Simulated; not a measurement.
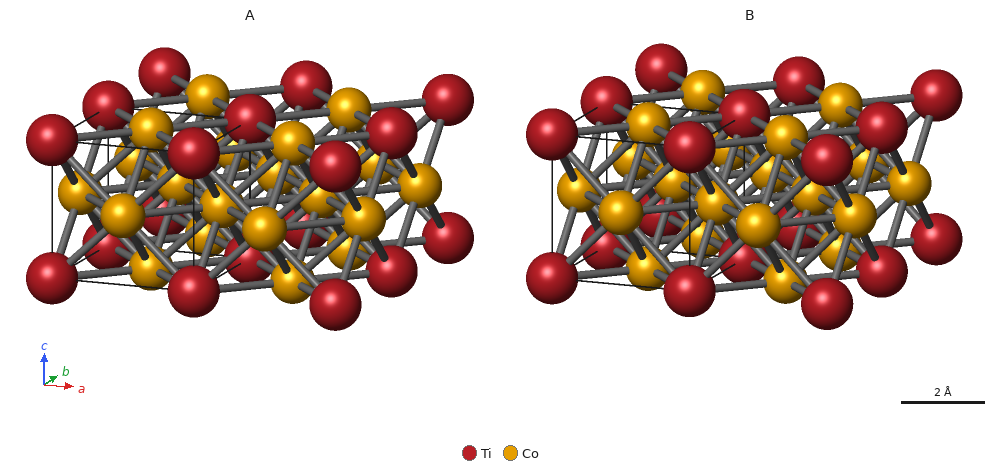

Two geometries of crystalline TiCo3 (set up in Pm-3m): one is the relaxed structure, the other was perturbed away from it. A ball-and-stick model of the cell of the calculation, repeated 2 × 2 × 1 with one cell outlined, seen slightly off an axis.

Method: DFT PBE, scalar-relativistic, plane waves, PAW. (plane-wave cutoff 420 eV; k-point mesh 14 × 14 × 14; occupations gaussian; smearing width 0.1 eV; collinear spin)

Which one is perturbed?

Answer. Structure A is the perturbed one. Biaxial strain in the a–b plane, +3.0 %, is applied. The c axis and the atoms are relaxed. The energy rises by 12.4 meV per atom. The pressure goes from 0.1 to −3.3 GPa. The principal stresses (compression positive) are 0.0 GPa along c and −5.0 GPa across it. The absolute magnetisation per cell goes from 4.03 to 4.07 μB (net moment 2.73 and 2.72 μB). The volume changes by +1.9 %, with a = b 3.605 → 3.713 Å (+3.0 %), c 3.605 → 3.463 Å (−3.9 %). The atoms keep their places relative to the cell (all moves are under 0.005 Å). Among the bonded contacts that change: Co–Ti 2.549 → 2.539 to 2.625 Å, Co–Co 2.549 → 2.539 to 2.625 Å. The space group (tolerance 0.01 Å) goes from Pm-3m (No. 221) to P4/mmm (No. 123).

Wall time of the runs with 4 atoms in the input, where recorded: PBE single point, 17 s; PBE cell relaxation, 3.4 min. They ran on one thread of AMD EPYC 9R45 (Zen 5). Launch command: `dft run input.yaml --threads 1 --pin off --max-ram 2560MiB --backend cpu --events-out ev --progress --plain --runs-dir out`. Each time covers all that its run computed. The hosts were shared with other jobs. The program was a development build.
